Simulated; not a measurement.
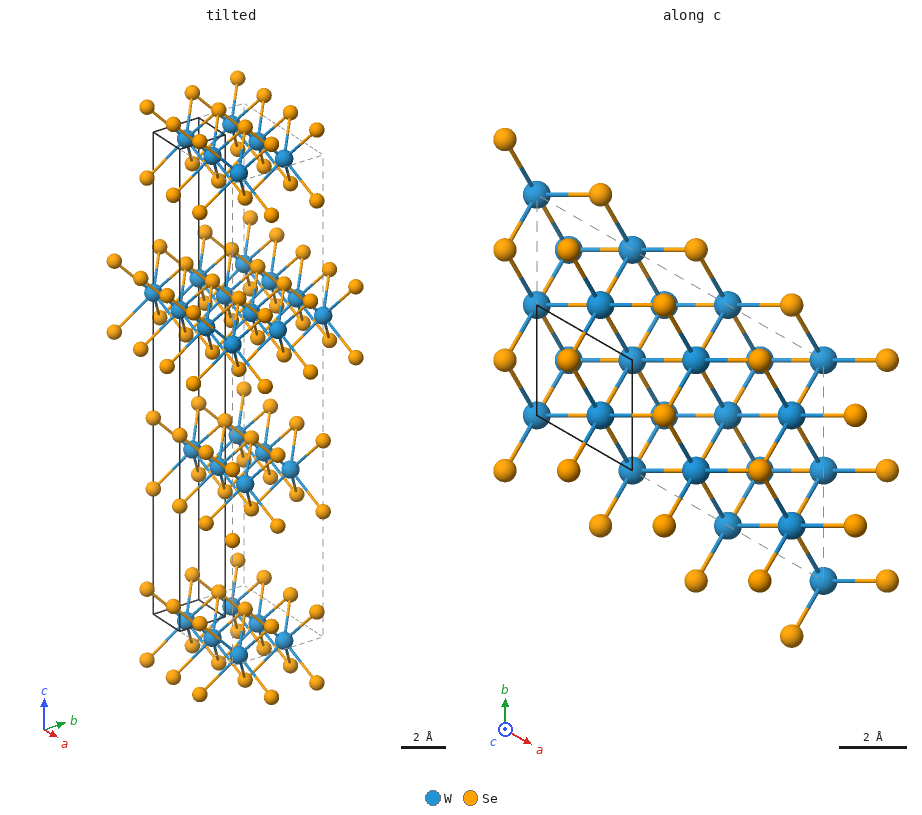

Ball-and-stick drawing of the structure, looking slightly off an axis and along the c axis. The structure is repeated 3×2×1 times; solid lines mark one conventional unit cell. Some atoms of the next cells are drawn as well.

WSe₂, space group R3m (No. 160), a = 3.32 Å, b = 3.32 Å, c = 22.82 Å, α = 90.00°, β = 90.00°, γ = 120.00°.

Computational set-up: unnamed code, DFT PBE, scalar-relativistic, plane waves, PAW, wavefunction cutoff 420 eV, k-points about 0.22 Å⁻¹ apart, Gaussian smearing of 0.02 eV, no spin polarisation.

> Predict the gap.

A semiconductor at this level, with a gap of 1.49 eV.

> State the hydrostatic pressure.

The computed pressure is 0.0 GPa, close to zero.

Origin of the cell: a structure listed in the Materials Project, with elements exchanged, so it need not be a known form of the compound. Earlier steps of the study may have refined or changed the cell and positions. The program was used for an electronic-structure calculation on it.

The run behind this (9 atoms in its input, 2 SCF iterations) took 3.3 min on 2 threads of AMD EPYC 7R43 (Zen 3), with a peak memory of 0.97 GiB. The host was shared with other jobs. The program was a development build.
